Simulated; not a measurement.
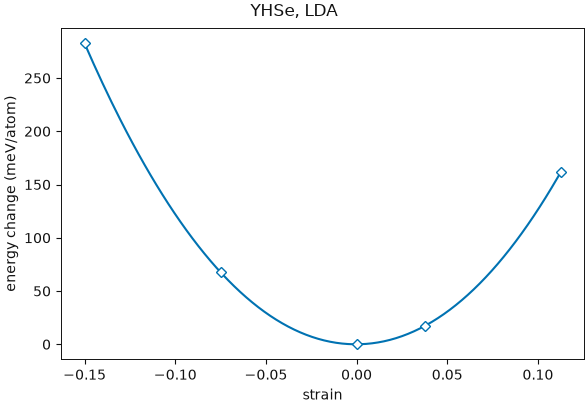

The picture above shows the energy change against strain for YHSe, space group P-6m2 (No. 187).

Starting cell:
```xyz
3
Lattice="3.8409 0.0000 0.0000 -1.9205 3.3263 0.0000 0.0000 0.0000 3.9155" Properties=species:S:1:pos:R:3 pbc="T T T"
Y     0.0000    0.0000    0.0000
H     0.0000    2.2176    0.0000
Se    1.9205    1.1088    1.9578
```

Calculation: homogeneous strain of a crystal along one Voigt pattern with engineering shear, fractional coordinates fixed, by plane-wave density functional theory with PAW datasets, free energies less that of the undisturbed cell, pressure positive in compression; scalar-relativistic. Level: LDA, no spin polarisation.

- wave cutoff: 420 eV
- k mesh: 9×9×8
- occupations: Gaussian
- smearing width: 0.05 eV
- k shift: (0, 0, 0) (mesh steps)
- start: as given
- strain pattern: (1, -1, 0, 0, 0, 0) (xx yy zz yz xz xy with engineering shear)

From this curve and the settings, what does the calculation give for the tensile stress summed over the strain pattern, pressure and gap on the k mesh at the same points?

The tensile stress summed over the strain pattern rises from −37.2 GPa at strain −0.1500 to 28.7 GPa at 0.1125, and changes sign near 0.000. The pressure goes from 1.846 GPa at strain −0.1500 to −1.162 GPa at 0.1125, not monotonically, with a low of −5.610 GPa at 0.0000, and changes sign near −0.125. The gap on the k mesh stays open and runs from 0.194 eV at strain −0.1500 to 0.740 eV at 0.1125, with its largest value, 1.373 eV, at 0.0375.

| strain | tensile stress summed over the strain pattern (GPa) | pressure (GPa) | gap on the k mesh (eV) |
| --- | --- | --- | --- |
| −0.1500 | −37.2 | 1.846 | 0.194 |
| −0.0750 | −17.9 | −3.736 | 1.089 |
| 0.0000 | 0.0 | −5.610 | 1.366 |
| 0.0375 | 9.2 | −5.129 | 1.373 |
| 0.1125 | 28.7 | −1.162 | 0.740 |

Keep in mind: odd k mesh can miss points on the zone edge; reference crystal is not relaxed.

Timing: 5 of the runs behind this (LDA single point; inputs of 3 atoms) took 5.9 to 12 s of wall time each (median 11 s), on one thread (processor not recorded). The program was a development build.
